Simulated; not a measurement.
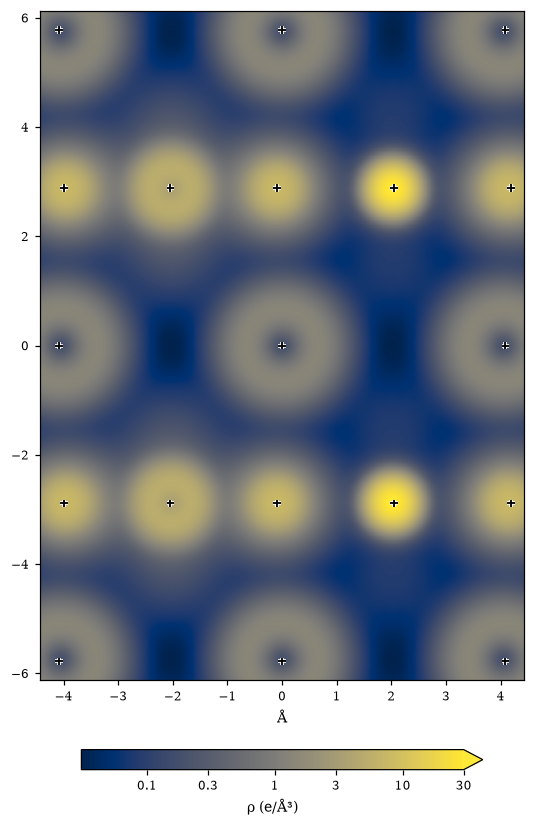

The valence electron density on a plane through atoms (crosses mark nuclei in the plane).

The calculation used DFT, PBE, plane waves, PAW.

Candidates:
A. Ba2MgWO6, a = 8.17 Å, b = 8.17 Å, c = 8.17 Å, α = 90.00°, β = 90.00°, γ = 90.00°. Space group Fm-3m; started from the measured structure prototype, which need not be the ambient phase.
B. CaHI, a = 4.00 Å, b = 4.00 Å, c = 8.76 Å, α = 90.00°, β = 90.00°, γ = 90.00°. Space group P4/nmm; started from the measured structure prototype, which need not be the ambient phase.
C. TaAgO3, a = 5.57 Å, b = 5.57 Å, c = 13.93 Å, α = 90.00°, β = 90.00°, γ = 120.00°. Space group R3c; started from the measured structure prototype, which need not be the ambient phase.

Which system is this?

Answer. Candidate A: Ba2MgWO6 on the (110) plane of the conventional cell, which holds Ba, Mg, W and O. W–O (1.95 Å): ρ is about 1 e/Å³ halfway. Mg–O (2.14 Å): ρ is about 0.29 e/Å³ halfway.

Wall time of the runs: PBE band structure (6 atoms), 7.4 s; PBE relaxation (2 runs, 10 atoms), 16 to 82 s each. They ran on 2 threads of AMD EPYC 7R13 (Zen 3). The times give a sense of scale, and aren't a controlled comparison. The hosts were shared with other jobs. The program was a development build.
